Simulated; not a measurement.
## Band-structure calculation of WC

The run: band-structure calculation of WC (P-6m2, 2 atoms in the cell). Method and program: DFT, LDA, all-electron LAPW, scalar-relativistic, no spin polarisation.

The structure derives from an entry of the Crystallography Open Database. It belongs to a series of runs on one base structure; here: functional lda.

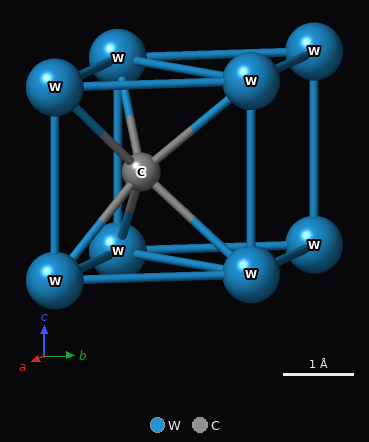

**Figure 1.** The structure as given in the input (ball-and-stick view of the cell of the calculation, seen slightly off an axis). An atom can appear more than once, as a periodic image.

The input
```yaml
crystal:
  lattice:
    - [2.900501436, 0.0, 0.0]
    - [-1.450250718, 2.5119079273, 0.0]
    - [0.0, 0.0, 2.829]
  atoms:
    - { symbol: W, position: [0.0, 0.0, 0.0] }
    - { symbol: C, position: [0.6666666667, 0.3333333333, 0.5] }
kpoints:
  mp_grid: { grid: [13, 13, 12] }
  band_path:
    path:
      - [0.0, 0.0, 0.0]
      - [0.5, 0.0, 0.0]
      - [0.3333333333, 0.3333333333, 0.0]
      - [0.0, 0.0, 0.0]
      - [0.0, 0.0, 0.5]
      - [0.5, 0.0, 0.5]
      - [0.3333333333, 0.3333333333, 0.5]
      - [0.0, 0.0, 0.5]
      - [0.5, 0.0, 0.5]
    npoints: 5
scf:
  occupations: { method: fermi_dirac, width: 0.05 }
hamiltonian:
  xc: lda
  pseudopotentials: { kind: all_electron, lapw: { basis_error: 0.001 } }
output:
  forces: true
  stress: true
  eigenvalues: true
```

Machine: 1 thread of Arm Neoverse V2, 24 GiB of memory available, shared host.

Launch command:
```bash
dft run input.yaml --threads 1 --pin off --max-ram 2048MiB --backend cpu --events-out ev --progress --plain --runs-dir out
```

Output
```
LAPW: plane waves up to 9.404 Å⁻¹, error target 1.0e-3 eV per atom; small_component_spin mean_spin; C in spheres of 0.904 Å, 6 of its electrons in bands, Dirac shells []; W in spheres of 1.288 Å, 44 of its electrons in bands, Dirac shells [] (how accurate: hamiltonian.pseudopotentials.lapw.basis_error, Limitations)
Engine: dft, aarch64-unknown-linux-gnu
Pseudopotentials: kind: all_electron
Pseudopotential: W, LAPW, valence charge 44, lapw/all_electron/scalar/gaussian/W, Koelling and Harmon's equation, gaussian nucleus
Pseudopotential: C, LAPW, valence charge 6, lapw/all_electron/scalar/gaussian/C, Koelling and Harmon's equation, gaussian nucleus
Functional definition: SPW92
  exchange = slater_x
  correlation = pw_c
Crystal: 2 atoms, lattice volume = 20.612 Å³
Basis set: ecut = 336.962853591299 eV, 315 PW (Γ), exchange–correlation at level 2
Bands: 30, of which v1, the nominal top of the filled ones, is band 25 counted from 1 (24 counted from 0)
Symmetry: 12 space group operations
Space group: P-6m2 (ITA 187), of the structure as read, at distance tolerance 2.7e-5 Å
k-points: 147 of 2028 (time reversal used)
Non-local potential: W, projectors of the file, none
Non-local potential: C, projectors of the file, none
Initial density: superposition of atomic densities (chi_scale 0.1, normalization cell, long waves kept (reshape's long-wave potential 0.00 eV rms))
Initial wavefunctions: plane waves of lowest kinetic energy (no species holds an atomic orbital)
Functional: x = slater, c = lda
iter 1 solved again at ethr=8.07e-3 eV; its pass at ethr=1.00e-1 eV (dr2=4.04e0 eV) is discarded
SCF iter   1: F=—  HF=-439978.445302 eV  |F-HF|=—  |Δ(HF+E_count)|=         —  Δρ=1.27e-1  dr2=4.03e0  ethr=8.07e-3  ⟨swp⟩=2.0  Hψ=27323  notcnv=0
preconditioner: auto → none  [metal: Δε(μ)=0.103 eV  Ē_g=27.557 eV  σ=0.050 eV  W_gap=0.43  n_scr=8 (ndim 8)  ℏωp=44.8 eV  f_vac=0.000  D(μ)=0.18/eV (n_scr^D=0)  sad-step TF]
iter 2 solved again at ethr=2.37e-4 eV; its pass at ethr=8.07e-3 eV (dr2=1.18e-1 eV) is discarded
SCF iter   2: F=—  HF=-439976.937123 eV  |F-HF|=—  |Δ(HF+E_count)|=    1.51e0  Δρ=2.54e-2  dr2=1.18e-1  ethr=2.37e-4  ⟨swp⟩=2.0  Hψ=22640  notcnv=0
SCF iter   3: F=—  HF=-439976.880118 eV  |F-HF|=—  |Δ(HF+E_count)|=         —  Δρ=1.18e-2  dr2=1.36e-2  ethr=2.37e-4  ⟨swp⟩=2.2  Hψ=13596  notcnv=0
the basis was enlarged: its passes take 269.8 KiB over the memory plan, 1 of 1 planned eigensolver slots
SCF iter   4: F=—  HF=-439976.876094 eV  |F-HF|=—  |Δ(HF+E_count)|=   4.02e-3  Δρ=3.80e-3  dr2=1.37e-3  ethr=2.71e-5  ⟨swp⟩=2.6  Hψ=13281  notcnv=0
SCF iter   5: F=—  HF=-439976.871553 eV  |F-HF|=—  |Δ(HF+E_count)|=   4.54e-3  Δρ=1.32e-3  dr2=2.17e-4  ethr=2.73e-6  ⟨swp⟩=2.8  Hψ=13242  notcnv=0
SCF iter   6: F=—  HF=-439976.871493 eV  |F-HF|=—  |Δ(HF+E_count)|=   6.04e-5  Δρ=1.11e-4  dr2=1.60e-6  ethr=4.34e-7  ⟨swp⟩=2.0  Hψ=12871  notcnv=0
SCF iter   7: F=—  HF=-439976.871492 eV  |F-HF|=—  |Δ(HF+E_count)|=   9.49e-7  Δρ=2.65e-5  dr2=9.98e-8  ethr=3.20e-9  ⟨swp⟩=3.0  Hψ=13309  notcnv=0
SCF iter   8: F=-439976.871492 eV  HF=-439976.871492 eV  |F-HF|=1.63e-9  |Δ(HF+E_count)|=   2.50e-8  Δρ=3.25e-6  dr2=1.11e-9  ethr=2.00e-10  ⟨swp⟩=2.8  Hψ=13199  notcnv=0
SCF 1 converged in 8 iterations: F = -439976.871492 eV  dr2 = 1.11e-9
NSCF: frozen V_eff on 41 k-points
SCF converged after 8 iterations
Free energy (F): -439976.871492 eV
Harris-Foulkes:  -439976.871492 eV  (|F-HF|=1.63e-9)
Internal energy: -439976.868919 eV  (E = F + TS)
E sigma→0 (E₀):  -439976.870205 eV
Entropy (-TS):   -0.002573 eV (-1.287 meV/atom)
Fermi energy:    25.536531 eV
--- Per-component energies (eV) ---
  E_band       = -4896.143864
  E_kinetic    = 492488.563417
  E_xc         = -8715.989830
  E_electrostatic = -923749.442507  (all electrons and nuclei)
  E_smearing   = -0.002573  (= −TS)
  E_closure    = 0.000000  (closes the sum)
  E_atoms      = -439953.591322  (free atoms, spherical and without spin; not in F)
  Σ components = -439976.871492   (vs F -439976.871492, Δ=0.00e0)
  Basis errors (estimates in eV, not in F): energy 3.6e-4 per atom: plane waves 3.3e-4 (1.8e-4 summed), levels above the bands 1.8e-101, relativity 9.3e-9, radial functions 2.7e-5, core shells 1.8e-7; eigenvalues (radial functions only) 3.0e-6; not estimated: angular momenta, meshes, grids; target (lapw.basis_error) 1.0e-3; muffin-tin radii C 0.904 Å, W 1.288 Å
--- Forces (eV/Å), atoms counted from 1 ---
  atom   1  W     -0.00000000     0.00000000     0.00000000
  atom   2  C      0.00000000     0.00000000     0.00000000
  max |Σ_I F_I| component: 7.40e-17 eV/Å
--- Stress (GPa, compression-positive) ---
       -6.624651      -0.000000       0.000000
       -0.000000      -6.624651       0.000000
        0.000000       0.000000      -8.417449
  P = ⅓ Tr σ = -7.2223 GPa (-72.223 kbar)
--- Band table (eV; the first three rows and the last of 147) ---
  k-point 0: bands = ["-391.3547", "-391.3547", "-391.3489", "-236.8596", "-206.9587", "-206.9587", "-206.9553", "-206.9553", "-206.9425", "-48.3588", "-12.3723", "-12.2679", "-12.2679", "-2.5787", "-2.5692", "-2.5692", "-2.5588", "-2.5588", "-2.5455", "-2.5347", "11.1760", "21.1744", "22.1551", "22.1551", "25.6422", "28.7426", "28.7426", "31.1533", "31.1533", "32.0551"]
  k-point 1: bands = ["-391.3547", "-391.3547", "-391.3489", "-236.8596", "-206.9587", "-206.9587", "-206.9553", "-206.9553", "-206.9425", "-48.3560", "-12.4263", "-12.2632", "-12.2632", "-2.5787", "-2.5697", "-2.5697", "-2.5576", "-2.5576", "-2.5477", "-2.5346", "11.3486", "21.0975", "22.2328", "22.2328", "25.6195", "28.1657", "28.1657", "31.4869", "31.4869", "32.1814"]
  k-point 2: bands = ["-391.3547", "-391.3547", "-391.3489", "-236.8596", "-206.9587", "-206.9587", "-206.9553", "-206.9553", "-206.9425", "-48.3482", "-12.5717", "-12.2504", "-12.2504", "-2.5785", "-2.5711", "-2.5711", "-2.5544", "-2.5544", "-2.5535", "-2.5346", "11.8449", "20.7320", "22.4552", "22.4552", "25.7919", "27.1130", "27.1130", "31.7529", "31.7529", "32.5233"]
  k-point 146: bands = ["-391.3547", "-391.3547", "-391.3489", "-236.8596", "-206.9587", "-206.9587", "-206.9553", "-206.9553", "-206.9425", "-48.2501", "-12.9423", "-12.8104", "-12.6813", "-2.5729", "-2.5694", "-2.5674", "-2.5613", "-2.5523", "-2.5506", "-2.5478", "14.6994", "18.3514", "20.0940", "23.9258", "24.8272", "30.0390", "31.9890", "32.8788", "34.7907", "35.6225"]
```

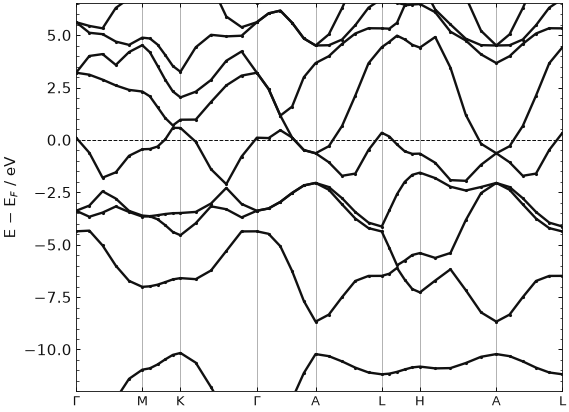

**Figure 2.** Band structure along Γ–M–K–Γ–A–L–H–A–L, with energies from the Fermi level. Bands cross the Fermi level: a metal at this level of theory.

Key numbers

```tsv
quantity	value
outcome	converged
space group (tolerance 0.01 Å)	P-6m2 (187)
electrons in bands	50
free energy	−439976.8715 eV
Fermi energy	25.537 eV
pressure	−7.22 GPa
electronic character	metal
largest force (length of the vector)	under 0.001 eV/Å
wall time	55 s
peak memory	0.46 GiB
```

Notes

Spin–orbit coupling is left out, which matters for W. The cell is under a tension of 7.2 GPa at this level, so it is not at its volume of zero pressure.
